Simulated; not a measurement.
## Two runs on Ge

System: Ge (Ibca, 8 atoms in the cell).
Method of run 1: DFT r2SCAN, scalar-relativistic, plane waves, PAW, no spin polarisation.

The structure derives from a Materials Project entry. Text and figures count atoms from 1; the logs count them from 0 in places.

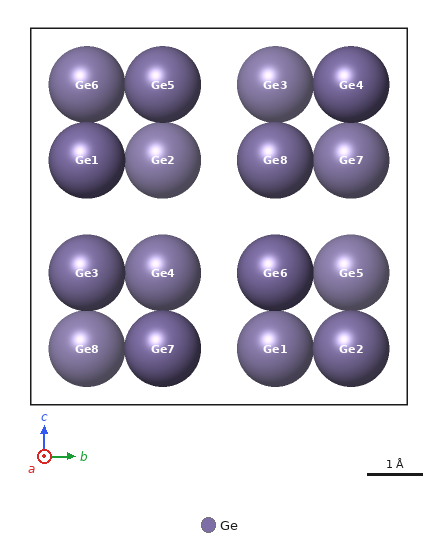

Fig. 1: The input geometry (spheres-only view of the cell 2 times as large as that of the calculation, set on its symmetry axes, along the a axis; atoms are numbered from 1 in the order of the input). An atom can appear more than once, as a periodic image.

### The input, run 1
```yaml
crystal:
  lattice:
    - [-3.48417028, 3.48417028, 3.3796451716]
    - [3.48417028, -3.48417028, 3.3796451716]
    - [3.48417028, 3.48417028, -3.3796451716]
  atoms:
    - { symbol: Ge, position: [0.5, 0.0, 0.79889908] }
    - { symbol: Ge, position: [0.79889908, 0.5, 0.0] }
    - { symbol: Ge, position: [0.0, 0.79889908, 0.5] }
    - { symbol: Ge, position: [0.70110092, 0.70110092, 0.70110092] }
    - { symbol: Ge, position: [0.5, 0.0, 0.20110092] }
    - { symbol: Ge, position: [0.20110092, 0.5, 0.0] }
    - { symbol: Ge, position: [0.0, 0.20110092, 0.5] }
    - { symbol: Ge, position: [0.29889908, 0.29889908, 0.29889908] }
basis:
  ecutwfc: 500
kpoints:
  mp_grid: { grid: [8, 8, 8] }
hamiltonian:
  xc: r2scan
scf:
  occupations: { method: gaussian, width: 0.15 }
output:
  forces: true
  stress: true
  eigenvalues: true
```

Launched with:
```bash
dft run input.yaml --threads 2 --pin off --max-ram 5120MiB --backend cpu --events-out ev --progress --plain --runs-dir out
```

Hardware: 2 threads of Arm Neoverse V2, 24 GiB of memory available, shared host.

### Output, shortened to warnings, some set-up lines, iterations and results (run 1)
```
Basis set: ecut = 500 eV, 4157 PW (Γ), exchange–correlation on 180×180×180 points (64 copies of the dense FFT grid, shifted against one another)
Symmetry: 8 space group operations
k-points: 95 of 512
Initial density: superposition of atomic densities (neutral atoms: chi_scale 0, normalization atom), corrected by the library's trained network
[...]
SCF iter   1: F=—  HF=-34421.794279 eV  |F-HF|=—  |Δ(HF+E_count)|=         —  Δρ=7.62e-3  dr2=4.83e-2  dr2_τ=1.76e-2  ethr=1.77e-3  ⟨swp⟩=5.5  Hψ=22567  notcnv=0
SCF iter   2: F=—  HF=-34421.842343 eV  |F-HF|=—  |Δ(HF+E_count)|=   4.81e-2  Δρ=2.72e-3  dr2=1.09e-2  dr2_τ=1.43e-4  ethr=4.32e-5  ⟨swp⟩=2.0  Hψ=13500  notcnv=0  defer=297
SCF iter   3: F=—  HF=-34421.842555 eV  |F-HF|=—  |Δ(HF+E_count)|=   2.12e-4  Δρ=1.94e-3  dr2=6.04e-3  dr2_τ=2.87e-5  ethr=9.76e-6  ⟨swp⟩=1.0  Hψ=6065  notcnv=0  defer=297
SCF iter   4: F=—  HF=-34421.842549 eV  |F-HF|=—  |Δ(HF+E_count)|=   6.15e-6  Δρ=6.06e-4  dr2=7.99e-4  dr2_τ=3.69e-6  ethr=5.40e-6  ⟨swp⟩=2.0  Hψ=6818  notcnv=0  defer=297
SCF iter   5: F=—  HF=-34421.842575 eV  |F-HF|=—  |Δ(HF+E_count)|=   2.55e-5  Δρ=1.20e-4  dr2=3.46e-5  dr2_τ=1.80e-7  ethr=7.13e-7  ⟨swp⟩=2.0  Hψ=7589  notcnv=0  defer=297
SCF iter   6: F=—  HF=-34421.842615 eV  |F-HF|=—  |Δ(HF+E_count)|=   4.02e-5  Δρ=1.78e-5  dr2=8.18e-7  dr2_τ=4.24e-9  ethr=3.09e-8  ⟨swp⟩=2.0  Hψ=7594  notcnv=0  defer=297
SCF iter   7: F=-34421.842615 eV  HF=-34421.842615 eV  |F-HF|=2.63e-8  |Δ(HF+E_count)|=   4.94e-7  Δρ=4.21e-6  dr2=3.82e-8  dr2_τ=3.67e-10  ethr=8.93e-11  ⟨swp⟩=9.7  Hψ=29355 …
SCF 1 converged in 7 iterations: F = -34421.842615 eV  dr2 = 3.82e-8
SCF converged after 7 iterations
Free energy (F): -34421.842615 eV
Harris-Foulkes:  -34421.842615 eV  (|F-HF|=2.63e-8)
Internal energy: -34421.832774 eV  (E = F + TS)
E sigma→0 (E₀):  -34421.837695 eV
Entropy (-TS):   -0.009841 eV (-1.230 meV/atom)
Fermi energy:    9.789506 eV
--- Per-component energies (eV) ---
  E_band       = -1130.865984
  E_kinetic    = 890.358638
  E_local      = -18637.545351  (includes V_loc(G=0)·N_el)
  E_nonlocal   = 3357.463807
  E_hartree    = 8186.165107
  E_xc         = -554.254482
  E_vxc        = -544.904529  (∫ρ·V_xc dr)
  E_paw        = -16269.713543  (= ΣΔE_a)
  E_vpaw       = -2598.929993  (= ΣTr[D̂ρ^β])
  E_aug_tail   = 0.000139  (compensation charges beyond the density's cutoff)
  E_vtau       = 30.360146  (kinetic-family band-sum trace: ∫τ·v_τ [+ j·A + Jᵃ·Aᵃ] dr)
  E_ewald      = -11385.620965
  E_core_change = -8.686126  (= ΣΔE_core)
  E_smearing   = -0.009841  (= −TS)
  E_closure    = -0.000000  (closes the sum)
  Σ components = -34421.842615   (vs F -34421.842615, Δ=0.00e0)
--- Forces (eV/Å), atoms counted from 1 ---
  atom   1  Ge    -0.20598433    -0.05861420    -0.03285859
  atom   2  Ge     0.20598433    -0.05861420     0.03285859
  atom   3  Ge    -0.20598433     0.05861420     0.03285859
  atom   4  Ge     0.20598433     0.05861420    -0.03285859
  atom   5  Ge     0.20598433     0.05861420     0.03285859
  atom   6  Ge    -0.20598433     0.05861420    -0.03285859
  atom   7  Ge     0.20598433    -0.05861420    -0.03285859
  atom   8  Ge    -0.20598433    -0.05861420     0.03285859
  max |Σ_I F_I| component: 1.39e-17 eV/Å
--- Stress (GPa, compression-positive) ---
        1.122009       0.000000       0.000000
        0.000000       1.062541       0.000000
        0.000000       0.000000       5.091789
  P = ⅓ Tr σ = 2.4254 GPa (24.254 kbar)
```

For run 2 the input was changed thus:
```diff
-    - [-3.48417028, 3.48417028, 3.3796451716]
-    - [3.48417028, -3.48417028, 3.3796451716]
-    - [3.48417028, 3.48417028, -3.3796451716]
+    - [-3.3796451716, 3.3796451716, 3.48417028]
+    - [3.3796451716, -3.3796451716, 3.48417028]
+    - [3.3796451716, 3.3796451716, -3.48417028]
```

How does run 2 compare with run 1?

With the same functional and potentials, run 2 lies 14.5 meV per atom higher. The pressure goes from 2.43 to 5.16 GPa. The largest force goes from 0.217 to 0.321 eV/Å. The volume per atom goes from 20.51 to 19.90 Å³. The number of SCF iterations is the same. The plane waves at Γ go from 4157 to 4069.

### Output, shortened to warnings, some set-up lines, iterations and results (run 2)
```
Basis set: ecut = 500 eV, 4069 PW (Γ), exchange–correlation on 180×180×180 points (64 copies of the dense FFT grid, shifted against one another)
Symmetry: 8 space group operations
k-points: 95 of 512
Initial density: superposition of atomic densities (neutral atoms: chi_scale 0, normalization atom), corrected by the library's trained network
[...]
SCF iter   1: F=—  HF=-34421.668075 eV  |F-HF|=—  |Δ(HF+E_count)|=         —  Δρ=7.82e-3  dr2=5.13e-2  dr2_τ=2.02e-2  ethr=1.77e-3  ⟨swp⟩=5.5  Hψ=22548  notcnv=0
SCF iter   2: F=—  HF=-34421.726305 eV  |F-HF|=—  |Δ(HF+E_count)|=   5.82e-2  Δρ=2.88e-3  dr2=1.23e-2  dr2_τ=1.52e-4  ethr=4.58e-5  ⟨swp⟩=2.0  Hψ=13530  notcnv=0  defer=371
SCF iter   3: F=—  HF=-34421.726506 eV  |F-HF|=—  |Δ(HF+E_count)|=   2.01e-4  Δρ=2.05e-3  dr2=6.78e-3  dr2_τ=3.13e-5  ethr=1.10e-5  ⟨swp⟩=1.0  Hψ=6057  notcnv=0  defer=371
SCF iter   4: F=—  HF=-34421.726428 eV  |F-HF|=—  |Δ(HF+E_count)|=   7.83e-5  Δρ=3.60e-4  dr2=2.60e-4  dr2_τ=1.51e-6  ethr=6.06e-6  ⟨swp⟩=2.0  Hψ=7471  notcnv=0  defer=371
SCF iter   5: F=—  HF=-34421.726488 eV  |F-HF|=—  |Δ(HF+E_count)|=   6.02e-5  Δρ=8.16e-5  dr2=1.47e-5  dr2_τ=2.38e-7  ethr=2.32e-7  ⟨swp⟩=2.0  Hψ=11383  notcnv=0  defer=371
SCF iter   6: F=—  HF=-34421.726528 eV  |F-HF|=—  |Δ(HF+E_count)|=   3.99e-5  Δρ=2.22e-5  dr2=6.54e-7  dr2_τ=8.21e-9  ethr=1.31e-8  ⟨swp⟩=2.0  Hψ=11389  notcnv=0  defer=371
SCF iter   7: F=-34421.726528 eV  HF=-34421.726528 eV  |F-HF|=2.06e-8  |Δ(HF+E_count)|=   4.90e-7  Δρ=4.56e-6  dr2=3.53e-8  dr2_τ=5.05e-10  ethr=8.93e-11  ⟨swp⟩=9.4  Hψ=25459 …
SCF 1 converged in 7 iterations: F = -34421.726528 eV  dr2 = 3.53e-8
SCF converged after 7 iterations
Free energy (F): -34421.726528 eV
Harris-Foulkes:  -34421.726528 eV  (|F-HF|=2.06e-8)
Internal energy: -34421.717138 eV  (E = F + TS)
E sigma→0 (E₀):  -34421.721833 eV
Entropy (-TS):   -0.009391 eV (-1.174 meV/atom)
Fermi energy:    10.257194 eV
--- Per-component energies (eV) ---
  E_band       = -1087.100336
  E_kinetic    = 894.192519
  E_local      = -18452.986591  (includes V_loc(G=0)·N_el)
  E_nonlocal   = 3359.236896
  E_hartree    = 8115.203015
  E_xc         = -556.159832
  E_vxc        = -547.496917  (∫ρ·V_xc dr)
  E_paw        = -16270.729090  (= ΣΔE_a)
  E_vpaw       = -2600.847194  (= ΣTr[D̂ρ^β])
  E_aug_tail   = 0.000128  (compensation charges beyond the density's cutoff)
  E_vtau       = 30.400188  (kinetic-family band-sum trace: ∫τ·v_τ [+ j·A + Jᵃ·Aᵃ] dr)
  E_ewald      = -11501.788056
  E_core_change = -8.686126  (= ΣΔE_core)
  E_smearing   = -0.009391  (= −TS)
  E_closure    = -0.000000  (closes the sum)
  Σ components = -34421.726528   (vs F -34421.726528, Δ=0.00e0)
--- Forces (eV/Å), atoms counted from 1 ---
  atom   1  Ge    -0.00440576    -0.18463208     0.26256409
  atom   2  Ge     0.00440576    -0.18463208    -0.26256409
  atom   3  Ge    -0.00440576     0.18463208    -0.26256409
  atom   4  Ge     0.00440576     0.18463208     0.26256409
  atom   5  Ge     0.00440576     0.18463208    -0.26256409
  atom   6  Ge    -0.00440576     0.18463208     0.26256409
  atom   7  Ge     0.00440576    -0.18463208     0.26256409
  atom   8  Ge    -0.00440576    -0.18463208    -0.26256409
  max |Σ_I F_I| component: 8.33e-17 eV/Å
--- Stress (GPa, compression-positive) ---
        6.675816       0.000000       0.000000
        0.000000       6.601552       0.000000
        0.000000       0.000000       2.213073
  P = ⅓ Tr σ = 5.1635 GPa (51.635 kbar)
```

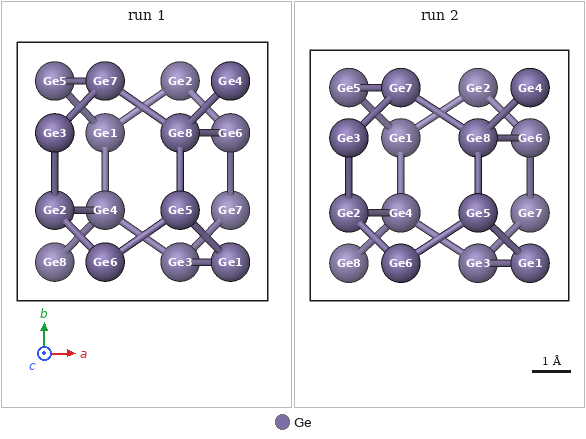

Fig. 2: The two input geometries at one scale (ball-and-stick view of the cell 2 times as large as that of the calculation, set on its symmetry axes, along the c axis). No atom moves by more than 0.005 Å relative to the cell. The drawn cell changes as follows: a 6.759 → 6.968 Å (+3.1 %), b = c 6.968 → 6.759 Å (−3.0 %); the volume changes by −3.0 %. Among the contacts that change: Ge1–Ge4 2.510 → 2.435 Å, Ge1–Ge2 2.459 → 2.487 Å, Ge1–Ge3 2.487 → 2.459 Å, Ge1–Ge5 2.403 → 2.379 Å.

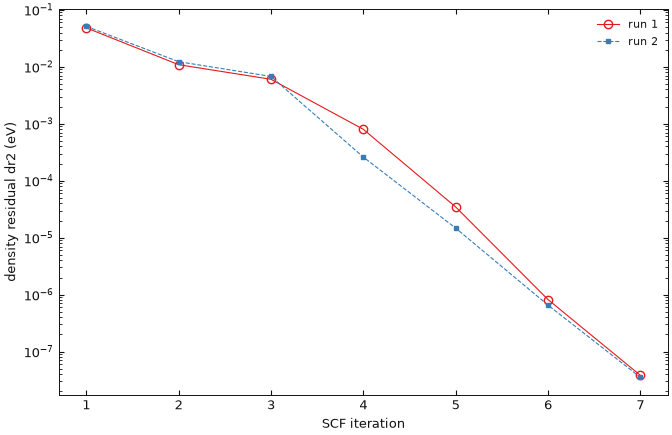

Fig. 3: Convergence of the two runs: density residual dr2 against the SCF iteration. Run 1 takes 7 iterations in all, and run 2 takes 7.

### The two runs side by side

| quantity | run 1 | run 2 |
| --- | --- | --- |
| outcome | converged | converged |
| free energy per atom (eV) | −4302.7303 | −4302.7158 |
| energy per atom, smearing taken to zero (eV) | −4302.7297 | −4302.7152 |
| gap on the mesh (eV) | 0.00 | 0.00 |
| pressure (GPa) | 2.43 | 5.16 |
| volume per atom (Å³) | 20.51 | 19.90 |
| largest force (eV/Å) | 0.217 | 0.321 |
| SCF iterations | 7 | 7 |
| irreducible k-points | 95 | 95 |
| plane waves at Γ | 4157 | 4069 |
| wall time (shared host) | 46 s | 46 s |
